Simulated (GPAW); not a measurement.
# AlAs (F-43m) in GPAW: equation of state

Aim: energy against volume of AlAs in PBEsol, for its equilibrium volume and stiffness.

All numbers are computed with GPAW 26.7.0; they aren't measurements. Logs are shortened: lines on timing, memory, paths and dates and some standing lists are left out, and cuts for length are marked. The log counts tension as positive stress, the text compression.

### Step 1. The structure

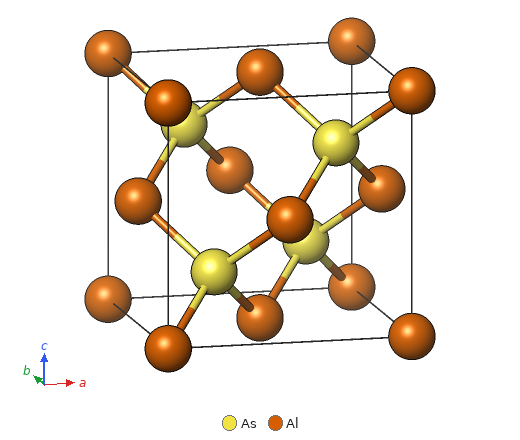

The structure, seen slightly off an axis (arsenic yellow, aluminium orange).

### Step 2. Equation of state, PBEsol

run.py reads:

```python
from ase import Atoms
from ase.eos import EquationOfState
from ase.io import Trajectory
from ase.units import GPa
from gpaw import GPAW, PW, setup_paths

setup_paths.insert(0, '.')

atoms = Atoms(['As', 'Al'],
              cell=[[0.0, 2.8304, 2.8304],
                    [2.8304, 0.0, 2.8304],
                    [2.8304, 2.8304, 0.0]],
              scaled_positions=[[0.75, 0.75, 0.75],
                                [0.0, 0.0, 0.0]],
              pbc=True)

traj = Trajectory('eos.traj', 'w')
volumes, energies = [], []
for x in [0.94, 0.96, 0.98, 1.0, 1.02, 1.04, 1.06]:
    a = atoms.copy()
    a.set_cell(atoms.cell * x**(1 / 3), scale_atoms=True)
    calc = GPAW(mode=PW(600),
                xc='PBEsol',
                kpts={'size': (8, 8, 8), 'gamma': True},
                occupations={'name': 'fermi-dirac', 'width': 0.05},
                nbands=11,
                convergence={'density': 1e-05, 'energy': 1e-05},
                maxiter=150,
                txt=f'eos-{x:.2f}.txt')
    a.calc = calc
    energies.append(a.get_potential_energy(force_consistent=True))
    volumes.append(a.get_volume())
    p = -a.get_stress()[:3].mean() / GPa
    calc.write(f'eos-{x:.2f}.gpw')
    traj.write(a)
    print(f'{x:.2f} {volumes[-1]:10.4f} A^3 {energies[-1]:14.6f} eV {p:9.3f} GPa', flush=True)

v0, e0, B = EquationOfState(volumes, energies, eos='birchmurnaghan').fit()
print(f'V0 = {v0:.4f} A^3, E0 = {e0:.6f} eV, B0 = {B / GPa:.2f} GPa')
```

Potentials or basis: PAW data sets generated in the run's folder for this functional, pw.

Launch:

```bash
gpaw-setup -f PBEsol Al As
OMP_NUM_THREADS=1 python run.py
```

Output:

```text
__  _  _
 | _ |_)|_||  |
 |__||  | ||/\| - 26.7.0

Input parameters:
  mode=PW(ecut=600.0),
  convergence={'density': 1e-05, 'energy': 1e-05},
  kpts=MonkhorstPack(size=(8, 8, 8), gamma=True),
  maxiter=150,
  nbands=11,
  occupations=Occupations(name='fermi-dirac', width=0.05),
  xc=XC(name='PBEsol')

Diagonalizing LCAO Hamiltonian
Converting LCAO to pw mode

                    As

       Al

Atoms  # Å, Bohr magnetons
|   | symbol |        x |        y |        z |    initial magnetic moments |
|---|--------|----------|----------|----------|-----------------------------|
| 0 |     As | 4.188220 | 4.188220 | 4.188220 | ( 0.0000,  0.0000,  0.0000) |
| 1 |     Al | 0.000000 | 0.000000 | 0.000000 | ( 0.0000,  0.0000,  0.0000) |

Unit cell  # Å
| periodic |        x |        y |        z |  lengths |    angles |
|----------|----------|----------|----------|----------|-----------|
|      yes | 0.000000 | 2.792147 | 2.792147 | 3.948692 | 60.000000 |
|      yes | 2.792147 | 0.000000 | 2.792147 | 3.948692 | 60.000000 |
|      yes | 2.792147 | 2.792147 | 0.000000 | 3.948692 | 60.000000 |

Number of symmetries: 24
Symmetry operations  # r_c * U_cc + t_c -> r_c
|    | kind |            matrix            |
|----|------|------------------------------|
|  0 |  E   |  1, 0, 0,  0, 1, 0,  0, 0, 1 |
|  1 |  σ   |  1, 0, 0,  0, 0, 1,  0, 1, 0 |
|  2 |  σ   |  1, 0,-1,  0, 1,-1,  0, 0,-1 |
|  3 |  C3  |  1, 0,-1,  0, 0,-1,  0, 1,-1 |
|  4 |  C3  |  1,-1, 0,  0,-1, 1,  0,-1, 0 |
|  5 |  σ   |  1,-1, 0,  0,-1, 0,  0,-1, 1 |
|  6 |  σ   |  0, 1, 0,  1, 0, 0,  0, 0, 1 |
|  7 |  C3  |  0, 1, 0,  0, 0, 1,  1, 0, 0 |
|  8 |  C2  |  0, 1,-1,  1, 0,-1,  0, 0,-1 |
|  9 |  S4  |  0, 1,-1,  0, 0,-1,  1, 0,-1 |
| 10 |  C3  |  0, 0, 1,  1, 0, 0,  0, 1, 0 |
| 11 |  σ   |  0, 0, 1,  0, 1, 0,  1, 0, 0 |
| 12 |  S4  |  0, 0,-1,  1, 0,-1,  0, 1,-1 |
| 13 |  C3  |  0, 0,-1,  0, 1,-1,  1, 0,-1 |
| 14 |  S4  |  0,-1, 1,  1,-1, 0,  0,-1, 0 |
| 15 |  C2  |  0,-1, 1,  0,-1, 0,  1,-1, 0 |
| 16 |  C3  |  0,-1, 0,  1,-1, 0,  0,-1, 1 |
| 17 |  S4  |  0,-1, 0,  0,-1, 1,  1,-1, 0 |
| 18 |  S4  | -1, 1, 0, -1, 0, 1, -1, 0, 0 |
| 19 |  C3  | -1, 1, 0, -1, 0, 0, -1, 0, 1 |
| 20 |  C3  | -1, 0, 1, -1, 1, 0, -1, 0, 0 |
| 21 |  S4  | -1, 0, 1, -1, 0, 0, -1, 1, 0 |
| 22 |  σ   | -1, 0, 0, -1, 1, 0, -1, 0, 1 |
| 23 |  C2  | -1, 0, 0, -1, 0, 1, -1, 1, 0 |

BZ-sampling:
  Number of BZ points: 512
  Number of IBZ points: 29

  Monkhorst-Pack size: [8, 8, 8]
  Monkhorst-Pack shift: [0.0625, 0.0625, 0.0625]

K-points  # in reciprocal-cell coordinates
|     |                                coordinates |     weight |
|-----|--------------------------------------------|------------|
|   0 | (  0.00000000,   0.00000000,   0.00000000) | 0.00195312 |
|   1 | (  0.12500000,   0.12500000,   0.00000000) | 0.01171875 |
|   2 | (  0.12500000,   0.12500000,   0.12500000) | 0.01562500 |
|   3 | (  0.25000000,   0.12500000,   0.12500000) | 0.02343750 |
|   4 | (  0.25000000,   0.25000000,   0.00000000) | 0.01171875 |
|   5 | (  0.25000000,   0.25000000,   0.12500000) | 0.04687500 |
|   6 | (  0.25000000,   0.25000000,   0.25000000) | 0.01562500 |
|   7 | (  0.37500000,   0.25000000,  -0.37500000) | 0.04687500 |
|   8 | (  0.37500000,   0.25000000,   0.12500000) | 0.04687500 |
|   9 | (  0.37500000,   0.25000000,   0.25000000) | 0.04687500 |
| ... |                                            |            |
|  28 | (  0.50000000,   0.50000000,   0.50000000) | 0.00781250 |

Plane wave coefficients: 1475
Cutoff: 600.0 eV

Spin-components: 1 (collinear spins)
Bands:           11
Projectors:      10
Spin-degeneracy: 2
Datatype:        complex128

Parallelization:
  kpt:    1
  domain: 1
  band:   1

Density:
  Valence electrons: 8.0
  Components: 1
  Grid points: [24 24 24]
  Charge: 0.0  # |e|

Potential:
  Grid points: [24 24 24]

species:
  As:
    name:    Arsenic
    Z:       33.0
    valence: 5
    core:    28
    charge:  0.0  # [|e|]
    compensation charges:
      type: gauss
      rc: 0.33  # [Å]
      lmax: 2
    cutoffs:
      filter: 1.87  # [Å]
      core: 2.96  # [Å]
    projectors
    | kind |    occ | energy [eV] | rcut [Å] |
    |------|--------|-------------|----------|
    |   4s |  2.000 |     -14.495 |    1.058 |
    |   4p |  3.000 |      -5.197 |    1.058 |
    |    s |        |      12.716 |    1.058 |
    |    p |        |      22.014 |    1.058 |
    |    d |        |       0.000 |    1.058 |

    Using partial waves for As as LCAO basis

  Al:
    name:    Aluminium
    Z:       13.0
    valence: 3
    core:    10
    charge:  0.0  # [|e|]
    compensation charges:
      type: gauss
      rc: 0.34  # [Å]
      lmax: 2
    cutoffs:
      filter: 1.91  # [Å]
      core: 2.36  # [Å]
    projectors
    | kind |    occ | energy [eV] | rcut [Å] |
    |------|--------|-------------|----------|
    |   3s |  2.000 |      -7.715 |    1.085 |
    |   3p |  1.000 |      -2.689 |    1.085 |
    |    s |        |      19.497 |    1.085 |
    |    p |        |      24.522 |    1.085 |
    |    d |        |       0.000 |    1.085 |

    Using partial waves for Al as LCAO basis

Reference energy: -68049.570806  # eV

eigensolver:
  PPCG
  Converge bands: occupied
  niter=2

density mixing:
  MSR1-Mixer
  Pratt-step length: 0.05
  Maximum mixing coefficient: 0.75
  Old densities: 10
  SVD Regularization: 0.005
  Good broyden scale: 1.0
  Trust region scale: 1.0
  Backstep threshold: 4.0
  History deletion threshold: 6.0
  Fourier metric: weight=20.0, sigma=0.015

occupation numbers:
  Fermi-Dirac:
    width: 0.0500  # eV

poisson solver:
  ecut: 4800.0  # eV

xc functional:
  name: PBEsol with 2 nearest neighbor stencil

convergence criteria:
[... 6 lines left out ...]
|iter     | |      energy | eigst |  dens |
|---------|-|-------------|-------|-------|
|iter:   1| |  -10.183312 | -0.43 |       |
|iter:   2| |  -10.155477 | -2.68 | -0.83 |
|iter:   3| |  -10.019420 | -2.05 | -0.86 |
|iter:   4| |  -10.017976 | -3.44 | -1.49 |
|iter:   5| |  -10.017930 | -4.62 | -2.05 |
|iter:   6| |  -10.017925c| -6.16 | -2.85 |
|iter:   7| |  -10.017926c| -7.84c| -3.82 |
|iter:   8| |  -10.017926c| -8.29c| -4.22 |
|iter:   9| |  -10.017926c| -9.47c| -5.41c|

Converged in 9 steps
Energy contributions relative to reference atoms: (reference = -68049.570806)

Energy contributions:
  Kinetic:          23.551154
  Coulomb:         -20.687892
  Zero:             -0.020010
  External:          0.000000
  Xc:              -12.861178
  Entropy:          -0.000000
  Spinorbit:         0.000000
  ----------------------------
  Free energy:     -10.017926
  Extrapolated:    -10.017926

dipole moment: (-6.190183, -6.190183, -6.190183)  # |e|*Ang

Fermi level: 5.217
Eigenvalues  # (at kpt = [0.000, 0.000, 0.000])
| band index |      eig [eV] | occ [0-2] |
|------------|---------------|-----------|
|          0 |        -7.533 |     2.000 |
|          1 |         4.587 |     2.000 |
|          2 |         4.587 |     2.000 |
|          3 |         4.587 |     2.000 |
|          4 |         6.886 |     0.000 |
|          5 |         8.924 |     0.000 |
|          6 |         8.924 |     0.000 |
|          7 |         8.924 |     0.000 |
|          8 |        13.570 |     0.000 |
|          9 |        13.692 |     0.000 |
|         10 |        13.692 |     0.000 |

Gap: 1.246 eV
Transition (v -> c):
  (s=0, k=0, n=3, [0.00, 0.00, 0.00]) -> (s=0, k=24, n=4, [0.50, 0.50, 0.00])
Direct/indirect transitions are different
Direct gap: 2.299 eV
Transition at: (s=0, k=0, n=3, [0.00, 0.00, 0.00])

Stress tensor  # eV/Ang^3
|         x |         y |         z |
|-----------|-----------|-----------|
| -0.026447 | -0.000000 |  0.000000 |
| -0.000000 | -0.026447 |  0.000000 |
|  0.000000 |  0.000000 | -0.026447 |

# Writing to eos-0.96.gpw (mode='')
```

Run time: 65 s. Hardware: 1 thread of Arm Neoverse V2, shared host; peak memory 0.2 GiB.

What came out:

- Equilibrium volume: 22.94 Å³/atom
- Bulk modulus: 72 GPa
- Pressure derivative of the bulk modulus: 4.3

Energy against volume, from the lowest point:
| volume (Å³/atom) | energy (meV/atom) |
| --- | --- |
| 21.314 | 29.21 |
| 21.768 | 14.45 |
| 22.221 | 5.01 |
| 22.675 | 0.35 |
| 23.128 | 0.00 |
| 23.582 | 3.54 |
| 24.035 | 10.57 |

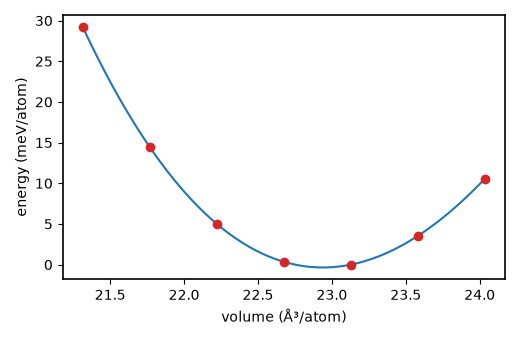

E(V) and its fit.
